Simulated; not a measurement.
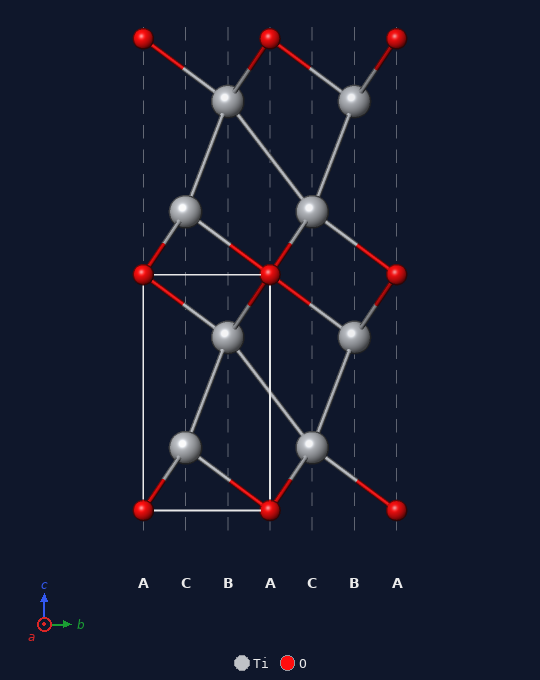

Projection along an edge of the hexagonal mesh, stacking direction c upwards. The dashed lines mark the three columns A (0, 0), B (1/3, 2/3) and C (2/3, 1/3). The sequence starts with the first layer at or above the cell's origin.

Ti₂O (space group P-3m1, No. 164). Coordinates: the end point of a relaxation with the program, DFT PBE, scalar-relativistic, plane waves, PAW.

### List the layers of one repeat.

O(A) – Ti(C) – Ti(B) (three layers in 4.81 Å).

Heights of the layers:

```csv
layer,atoms (column),height (Å),to next (Å)
1,O(A),0.00,1.28
2,Ti(C),1.28,2.25
3,Ti(B),3.53,1.28
```

A run of the PBE cell relaxation behind this took 66 s (wall time) on one thread of Intel Xeon Platinum 8259CL (Skylake/Cascade Lake). Shared host; development build.
